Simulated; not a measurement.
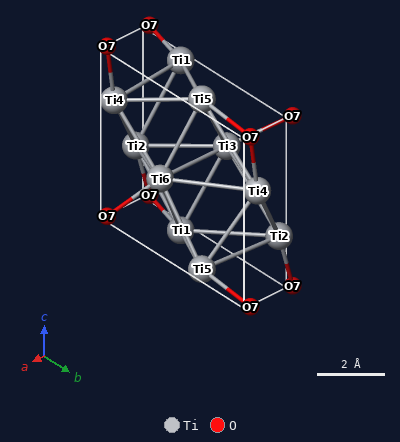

The starting structure (ball-and-stick view of the cell of the calculation, set on other vectors, seen slightly off an axis; atoms are numbered from 1 in the order of the input). An atom can appear more than once, as a periodic image.

# Geometry relaxation, with input and output: Ti₆O (part 1 of 2)

Ti₆O (P1, 7 atoms in the cell), computed with DFT PBE, scalar-relativistic, plane waves, PAW, no spin polarisation.

The structure derives from an entry of the Crystallography Open Database. The run did not end well. It belongs to a series of runs on one base structure; here: input fault: a relaxation cut at too few steps. Figures and captions count atoms from 1; the log counts them from 0 in places.

**Log**
```
Engine: dft, x86_64-unknown-linux-gnu
Pseudopotentials: kind: paw
Pseudopotential: Ti, paw, valence charge 12, recommended cutoff 420 eV (normal), Ti.paw
Pseudopotential: O, paw, valence charge 6, recommended cutoff 420 eV (normal), O.paw
Functional definition: PBE
  parameter kappa = 0.804
  parameter beta = 0.06672455060314922
  exchange = pbe_x(kappa = kappa, mu = beta*pi^2/3)
  correlation = pbe_c(beta = beta)
Crystal: 7 atoms, lattice volume = 108.030 Å³
Basis set: ecut = 420 eV, 2097 PW (Γ), exchange–correlation on 72×72×64 points (8 copies of the dense FFT grid, shifted against one another)
Bands: 47, of which v1, the nominal top of the filled ones, is band 39 counted from 1 (38 counted from 0)
Symmetry: 1 space group operations
Space group: P1 (ITA 1), of the structure as read, at distance tolerance 4.8e-5 Å
k-points: 76 of 144 (time reversal used)
Non-local potential: Ti, projectors of the file, l = 0: 3, l = 1: 2, l = 2: 3, l = 3: 1
Non-local potential: O, projectors of the file, l = 0: 2, l = 1: 2, l = 2: 1
PAW form: soft (Blöchl's): semilocal exchange-correlation on the pseudo side does not see the compensation charge
PAW one-centre angular grid: Ti, 590 points (default); XC on 64 Gauss nodes
PAW one-centre angular grid: O, 110 points (default); XC on 64 Gauss nodes
Initial density: superposition of atomic densities (neutral atoms: chi_scale 0, normalization atom), corrected by the library's trained network
Initial wavefunctions: pseudopotential atomic-orbital guess
Functional: x = pbe(κ = 0.804, μ = 0.2195149727645171), c = pbe(β = 0.06672455060314922)
SCF iter   1: F=—  HF=-15567.659440 eV  |F-HF|=—  |Δ(HF+E_count)|=         —  Δρ=7.17e-3  dr2=4.60e-2  ethr=1.77e-3  ⟨swp⟩=6.7  Hψ=14373  notcnv=0
preconditioner: auto → Kerker (q_TF=auto, 2.584 Å⁻¹)  [metal: Δε(μ)=0.001 eV  Ē_g=3.537 eV  σ=0.100 eV  W_gap=0.00  n_scr=26 (ndim 8)  ℏωp=18.9 eV  f_vac=0.000  D(μ)=5.89/eV (n_scr^D=70)]
SCF iter   2: F=—  HF=-15567.654150 eV  |F-HF|=—  |Δ(HF+E_count)|=   5.29e-3  Δρ=3.57e-3  dr2=1.25e-2  ethr=5.89e-5  ⟨swp⟩=2.0  Hψ=5009  notcnv=0
SCF iter   3: F=—  HF=-15567.653160 eV  |F-HF|=—  |Δ(HF+E_count)|=   9.89e-4  Δρ=1.09e-3  dr2=1.78e-3  ethr=1.60e-5  ⟨swp⟩=2.0  Hψ=4188  notcnv=0
SCF iter   4: F=—  HF=-15567.652942 eV  |F-HF|=—  |Δ(HF+E_count)|=   2.19e-4  Δρ=2.98e-4  dr2=1.31e-4  ethr=2.29e-6  ⟨swp⟩=2.0  Hψ=4579  notcnv=0
SCF iter   5: F=—  HF=-15567.652919 eV  |F-HF|=—  |Δ(HF+E_count)|=   2.23e-5  Δρ=8.07e-5  dr2=8.97e-6  ethr=1.68e-7  ⟨swp⟩=2.0  Hψ=4545  notcnv=0
SCF iter   6: F=—  HF=-15567.652862 eV  |F-HF|=—  |Δ(HF+E_count)|=   5.72e-5  Δρ=2.83e-5  dr2=9.02e-7  ethr=1.15e-8  ⟨swp⟩=2.0  Hψ=4634  notcnv=0
SCF iter   7: F=-15567.652862 eV  HF=-15567.652862 eV  |F-HF|=5.11e-8  |Δ(HF+E_count)|=   1.53e-7  Δρ=8.25e-6  dr2=8.47e-8  ethr=1.28e-10  ⟨swp⟩=8.0  Hψ=15483  notcnv=0
SCF 1 converged in 7 iterations: F = -15567.652862 eV  dr2 = 8.47e-8
  greatest PAW one-centre occupation: 0.999 electrons in one spin orbital (limit 2), on the Ti atom at site 0 (counted from 0), in its partial waves of l = 0
relax step   1: F+E_penalty+E_count = -15567.65286171 eV  Δ(F+E_penalty+E_count) = +0.000e0 eV  max|allowed force component| = 1.799e0 eV/Å  Δτ_max = 0.0000 Å  P = +2.673 GPa  Ω = 108.030 Å³  (7 SCF iters, dr2 threshold 1.00e-7 eV, accepted)
Crystal: 7 atoms, lattice volume = 106.924 Å³
Basis set: ecut = 420 eV, 2087 PW (Γ), exchange–correlation on 72×72×64 points (8 copies of the dense FFT grid, shifted against one another)
Initial density: handed on by an earlier stage of this run
Initial wavefunctions: those handed on with the density
iter 1 solved again at ethr=2.17e-3 eV; its pass at ethr=3.10e-3 eV (dr2=1.69e0 eV) is discarded
SCF iter   1: F=—  HF=-15568.900695 eV  |F-HF|=—  |Δ(HF+E_count)|=         —  Δρ=2.38e-2  dr2=1.71e0  ethr=2.17e-3  ⟨swp⟩=1.0  Hψ=19735  notcnv=0
preconditioner: auto → Kerker (q_TF=auto, 2.589 Å⁻¹)  [metal: Δε(μ)=0.003 eV  Ē_g=3.598 eV  σ=0.100 eV  W_gap=0.02  n_scr=26 (ndim 8)  ℏωp=19.0 eV  f_vac=0.000  D(μ)=5.06/eV (n_scr^D=46)]
SCF iter   2: F=—  HF=-15568.655152 eV  |F-HF|=—  |Δ(HF+E_count)|=   2.46e-1  Δρ=1.44e-2  dr2=7.35e-1  ethr=2.17e-3  ⟨swp⟩=2.0  Hψ=3969  notcnv=0
SCF iter   3: F=—  HF=-15568.465829 eV  |F-HF|=—  |Δ(HF+E_count)|=   1.89e-1  Δρ=2.43e-3  dr2=9.59e-3  ethr=9.42e-4  ⟨swp⟩=2.3  Hψ=5099  notcnv=0  defer=3
SCF iter   4: F=—  HF=-15568.463731 eV  |F-HF|=—  |Δ(HF+E_count)|=   2.10e-3  Δρ=1.12e-3  dr2=1.39e-3  ethr=1.23e-5  ⟨swp⟩=2.0  Hψ=5155  notcnv=0  defer=5
SCF iter   5: F=—  HF=-15568.463532 eV  |F-HF|=—  |Δ(HF+E_count)|=   1.98e-4  Δρ=5.27e-4  dr2=2.56e-4  ethr=1.78e-6  ⟨swp⟩=2.0  Hψ=4553  notcnv=0  defer=5
SCF iter   6: F=—  HF=-15568.463525 eV  |F-HF|=—  |Δ(HF+E_count)|=   7.92e-6  Δρ=1.10e-4  dr2=1.54e-5  ethr=3.28e-7  ⟨swp⟩=2.0  Hψ=4537  notcnv=0  defer=5
SCF iter   7: F=—  HF=-15568.463522 eV  |F-HF|=—  |Δ(HF+E_count)|=   2.16e-6  Δρ=2.69e-5  dr2=7.76e-7  ethr=1.97e-8  ⟨swp⟩=2.0  Hψ=4598  notcnv=0  defer=5
SCF iter   8: F=-15568.463522 eV  HF=-15568.463522 eV  |F-HF|=2.27e-8  |Δ(HF+E_count)|=   5.51e-8  Δρ=6.56e-6  dr2=4.98e-8  ethr=8.97e-10  ⟨swp⟩=9.0  Hψ=13767  notcnv=0
SCF 2 converged in 8 iterations: F = -15568.463522 eV  dr2 = 4.98e-8
relax step   2: F+E_penalty+E_count = -15568.46352230 eV  Δ(F+E_penalty+E_count) = -8.107e-1 eV  max|allowed force component| = 1.237e0 eV/Å  Δτ_max = 0.1949 Å  P = +1.896 GPa  Ω = 106.924 Å³  energy of the carried Pulay correction = +8.705e-4 eV  (8 SCF iters, dr2 threshold 7.00e-7 eV, accepted)
Crystal: 7 atoms, lattice volume = 107.926 Å³
Basis set: ecut = 420 eV, 2093 PW (Γ), exchange–correlation on 72×72×64 points (8 copies of the dense FFT grid, shifted against one another)
iter 1 solved again at ethr=4.13e-4 eV; its pass at ethr=3.10e-3 eV (dr2=3.22e-1 eV) is discarded
SCF iter   1: F=—  HF=-15568.684012 eV  |F-HF|=—  |Δ(HF+E_count)|=         —  Δρ=1.32e-2  dr2=3.30e-1  ethr=4.13e-4  ⟨swp⟩=1.0  Hψ=18208  notcnv=0
preconditioner: auto → Kerker (q_TF=auto, 2.585 Å⁻¹)  [metal: Δε(μ)=0.022 eV  Ē_g=3.490 eV  σ=0.100 eV  W_gap=0.12  n_scr=26 (ndim 8)  ℏωp=18.9 eV  f_vac=0.000  D(μ)=4.80/eV (n_scr^D=46)]
SCF iter   2: F=—  HF=-15568.649807 eV  |F-HF|=—  |Δ(HF+E_count)|=   3.42e-2  Δρ=6.12e-3  dr2=7.62e-2  ethr=4.13e-4  ⟨swp⟩=1.4  Hψ=3640  notcnv=0
SCF iter   3: F=—  HF=-15568.636281 eV  |F-HF|=—  |Δ(HF+E_count)|=   1.35e-2  Δρ=1.79e-3  dr2=6.76e-3  ethr=9.77e-5  ⟨swp⟩=2.0  Hψ=4618  notcnv=0
SCF iter   4: F=—  HF=-15568.634797 eV  |F-HF|=—  |Δ(HF+E_count)|=   1.48e-3  Δρ=7.81e-4  dr2=5.63e-4  ethr=8.66e-6  ⟨swp⟩=2.0  Hψ=4721  notcnv=0
SCF iter   5: F=—  HF=-15568.634657 eV  |F-HF|=—  |Δ(HF+E_count)|=   1.40e-4  Δρ=1.93e-4  dr2=3.96e-5  ethr=7.22e-7  ⟨swp⟩=2.0  Hψ=4795  notcnv=0
SCF iter   6: F=—  HF=-15568.634586 eV  |F-HF|=—  |Δ(HF+E_count)|=   7.04e-5  Δρ=4.67e-5  dr2=3.03e-6  ethr=5.07e-8  ⟨swp⟩=2.0  Hψ=4692  notcnv=0
SCF iter   7: F=—  HF=-15568.634591 eV  |F-HF|=—  |Δ(HF+E_count)|=   4.38e-6  Δρ=1.21e-5  dr2=2.39e-7  ethr=3.88e-9  ⟨swp⟩=2.0  Hψ=4362  notcnv=0
SCF iter   8: F=—  HF=-15568.634591 eV  |F-HF|=—  |Δ(HF+E_count)|=   2.86e-8  Δρ=3.44e-6  dr2=1.77e-8  ethr=3.06e-10  ⟨swp⟩=2.0  Hψ=4311  notcnv=0
SCF iter   9: F=—  HF=-15568.634591 eV  |F-HF|=—  |Δ(HF+E_count)|=   1.51e-9  Δρ=9.45e-7  dr2=1.71e-9  ethr=2.27e-11  ⟨swp⟩=2.0  Hψ=4317  notcnv=0
SCF iter  10: F=—  HF=-15568.634591 eV  |F-HF|=—  |Δ(HF+E_count)|=  1.06e-10  Δρ=2.37e-7  dr2=7.16e-11  ethr=2.19e-12  ⟨swp⟩=2.0  Hψ=4014  notcnv=0
SCF iter  11: F=-15568.634591 eV  HF=-15568.634591 eV  |F-HF|=5.46e-12  |Δ(HF+E_count)|=  5.46e-12  Δρ=6.42e-8  dr2=4.79e-12  ethr=1.00e-12  ⟨swp⟩=6.5  Hψ=11846  notcnv=0
SCF 3 converged in 11 iterations: F = -15568.634591 eV  dr2 = 4.79e-12
  greatest PAW one-centre occupation: 0.999 electrons in one spin orbital (limit 2), on the Ti atom at site 3 (counted from 0), in its partial waves of l = 0
relax step   3: F+E_penalty+E_count = -15568.63459060 eV  Δ(F+E_penalty+E_count) = -1.711e-1 eV  max|allowed force component| = 2.148e-1 eV/Å  Δτ_max = 0.1225 Å  P = -0.655 GPa  Ω = 107.926 Å³  energy of the carried Pulay correction = +8.117e-5 eV  (11 SCF iters, accepted)
```

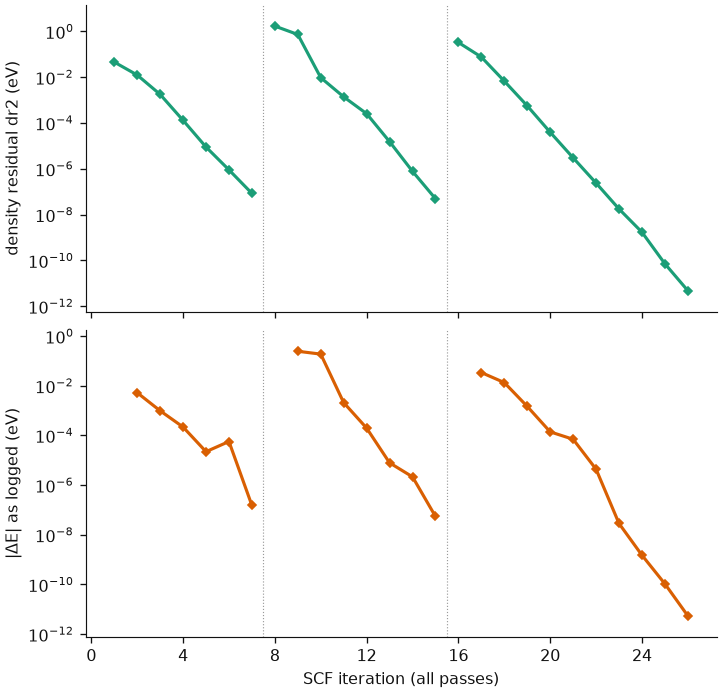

Convergence of the self-consistent field: density residual dr2 and size of the energy change against the SCF iteration. The dotted lines part the SCF passes of the relaxation: geometry steps, rejected trials and re-solves on a re-selected basis. The passes take 7, 8 and 11 iterations.

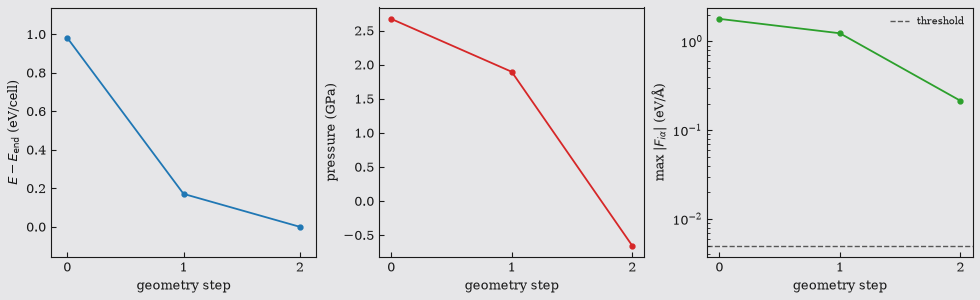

Progress of the relaxation, step by step (the first geometry is step 0 here and step 1 in the log).

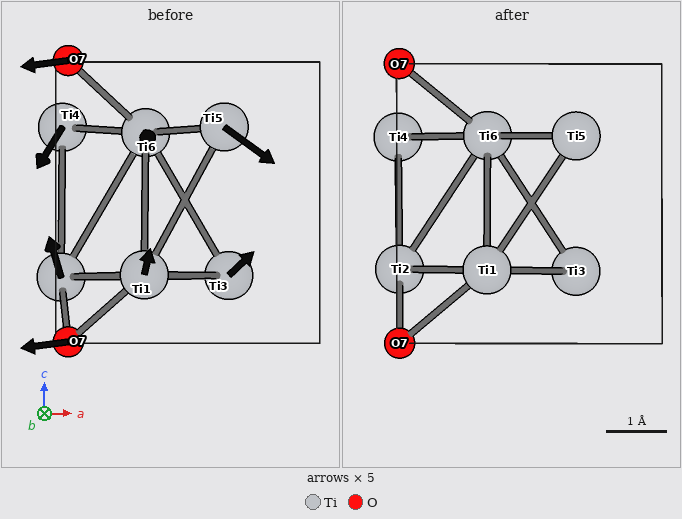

Before (left) and after (right) the relaxation, at one scale (ball-and-stick view of the cell of the calculation, along the b axis). The black arrows give the displacements (without the part carried along by the change of the cell), magnified 5 times. The relaxation stopped without meeting its thresholds, so the last structure isn't shown to be converged. The largest move relative to the cell is that of Ti5, 0.22 Å. Largest moves by element: Ti 0.22 Å, O 0.17 Å. The volume changes by −0.1 %, with a 5.130 → 5.151 Å (+0.4 %), b 5.130 → 5.127 Å (−0.1 %), c 4.740 → 4.711 Å (−0.6 %), β 90.0° → 90.1°, γ 120.0° → 119.8°. Distances before and after: Ti3–Ti4 3.136 → 2.824 Å, Ti2–Ti5 3.129 → 2.827 Å, Ti4–Ti5 2.729 → 3.001 Å, Ti1–Ti5 2.738 → 2.998 Å. Among the angles that change: Ti3–O7–Ti5 77.2° → 89.8°, Ti3–O7–Ti6 167.8° → 179.5°, Ti1–O7–Ti5 170.5° → 179.3°. The space group stays P1 (No. 1). The energy falls by 0.982 eV per cell of the calculation in 2 geometry steps. Largest force component: 1.8 eV/Å at the start, 0.21 eV/Å at the end. Pressure: 2.67 GPa at the start and −0.66 GPa at the end. (Atoms are counted from 1 in the order of the input.)

The PBE cell relaxation behind this (7 atoms in its input) lasted 2.1 min of wall time on 2 threads of Intel Xeon at 2.5 GHz (Skylake/Cascade Lake), with a peak memory of 0.59 GiB. Command: `dft run input.yaml --threads 2 --pin off --max-ram 5120MiB --backend cpu --events-out ev --progress --plain --runs-dir out`. The host was shared with other jobs. The program was a development build.
